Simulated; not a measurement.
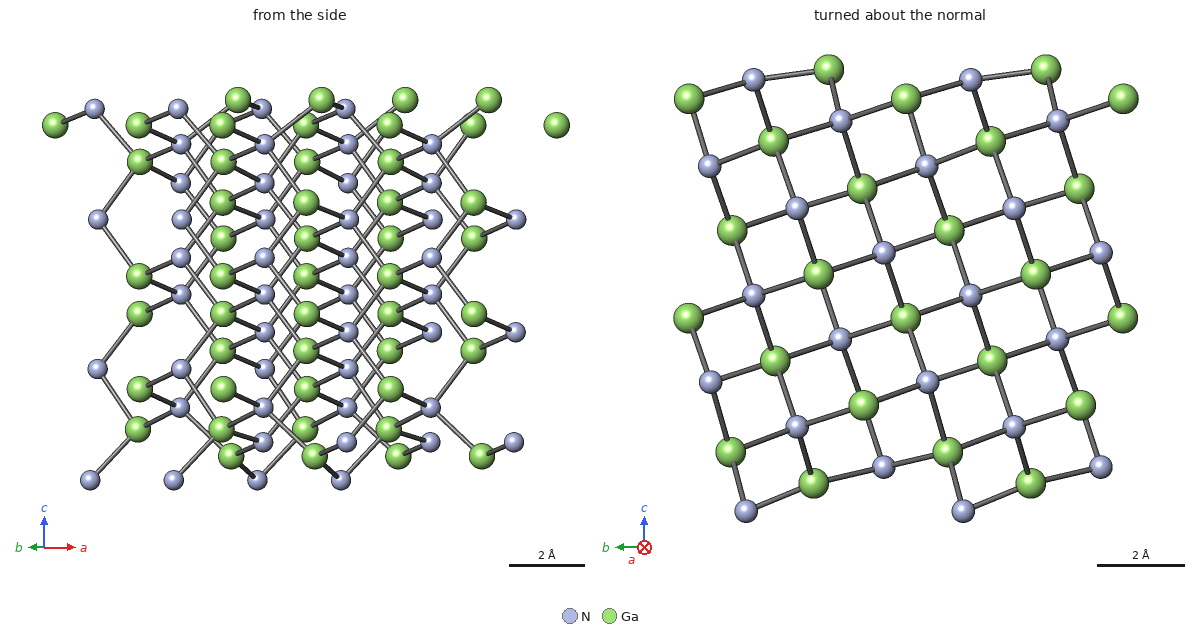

A ball-and-stick picture of a periodic slab, seen from the side and turned about the normal. The surface normal points up in side views; the vacuum is left out. 2×2 cells are drawn in the plane, with atoms at the edges repeated.

The cell holds 11 Ga, 11 N. The slab was cut from bulk GaN (F-43m).

Question: Name the terminations.

Answer: The top face ends in Ga and N, the bottom face in N. The faces differ, so the slab can carry a dipole.

Question: What is its extent along the surface normal?

Answer: About 10 Å from the lowest to the highest atom.

Question: Which (hkl) is this?

Answer: (2 1 0).

The calculation used DFT PBEsol, scalar-relativistic, plane waves, PAW, with plane-wave cutoff 420 eV, a 7×5×1 mesh of k-points, Gaussian smearing of 0.05 eV, no spin polarisation.

Question: What is the work function on either side?

Answer: 5.00 eV at the top and 6.39 eV at the bottom.

Its origin is a structure based on an entry of the Materials Project, from which, or from its relaxed cell, a slab was cut. The atoms were relaxed in a fixed cell with DFT PBEsol, scalar-relativistic, plane waves, PAW.

The PBEsol relaxation behind this (22 atoms in its input) took 25 min of wall time on 2 threads of Intel Xeon at 2.5 GHz (Skylake/Cascade Lake), with a peak memory of 1.7 GiB. Launch command: `dft run input.yaml --threads 2 --pin off --max-ram 5120MiB --backend cpu --events-out ev --progress --plain --runs-dir out`. The host was shared, so the time is rough. The program was a development build.
